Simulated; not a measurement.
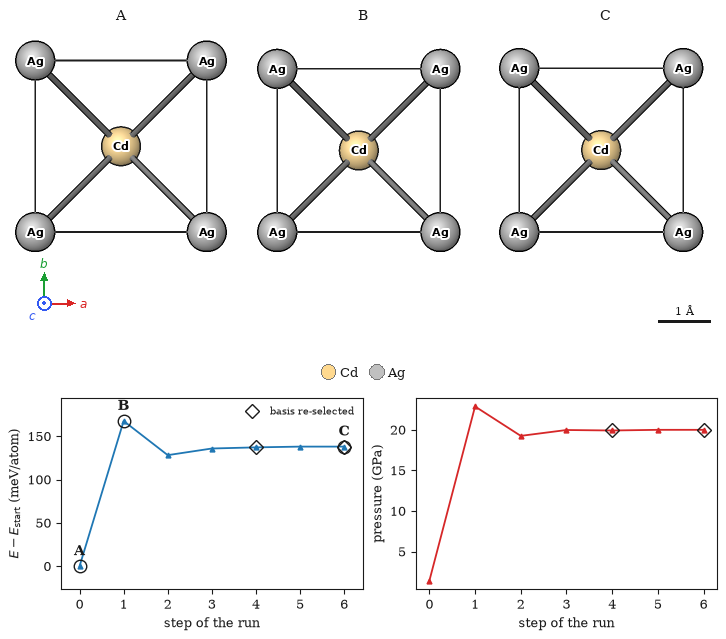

Frames of a relaxation of crystalline CdAg (set up in Pm-3m), marked on the history of the run. Style: ball-and-stick. Shown: the cell of the calculation, along the c axis.

The run lets cell and atoms move.

These are results of Kohn-Sham DFT of a periodic cell, r2SCAN, built-in PAW, not measurements.

The input:
```yaml
crystal:
  lattice:
    - [3.33, 0.0, 0.0]
    - [0.0, 3.33, 0.0]
    - [0.0, 0.0, 3.33]
  atoms:
    - { symbol: Cd, position: [0.5, 0.5, 0.5] }
    - { symbol: Ag, position: [0.0, 0.0, 0.0] }
hamiltonian:
  xc: r2scan
  pseudopotentials: { kind: paw }
kpoints:
  mp_grid: { grid: [8, 8, 8] }
scf:
  occupations: { method: fermi_dirac, width: 0.05 }
output:
  forces: true
  stress: true
  eigenvalues: true
relax:
  f_tol: 0.01
  max_steps: 40
  cell: { stress_tol: 0.05, p_target: 20.0 }
```

Command:
```bash
dft run input.yaml --threads 2 --pin off --max-ram 5632MiB --backend cpu --events-out ev --progress --plain --runs-dir out
```

> Describe the path.

No atom moves by more than 0.005 Å relative to the cell. The drawn cell changes as follows: a = b = c 3.330 → 3.183 Å (−4.4 %); the volume changes by −12.7 %. Some distances before and after: Ag–Cd 2.884 → 2.757 Å. The space group stays Pm-3m (No. 221). After 4 accepted moves (6 points after the start) the energy has risen by 138 meV per atom. With the target pressure of 20 GPa, the enthalpy E + pV changes by −154 meV per atom. All forces vanish by symmetry, so only the cell relaxes. The pressure goes from 1.41 to 20.00 GPa. The SCF was repeated twice at an unchanged geometry on a basis and grid sized afresh for the cell, which shifted the energy by 1.3 meV per atom at most. The run took 15 s on 2 threads of Arm Neoverse V2, on a shared host, peak memory 0.4 GiB. Energy changes below include the shifts from bases selected anew. From step 0 to 1: volume −13.9 %, energy +168 meV per atom. From step 1 to 6: volume +1.5 %, energy −29.6 meV per atom.
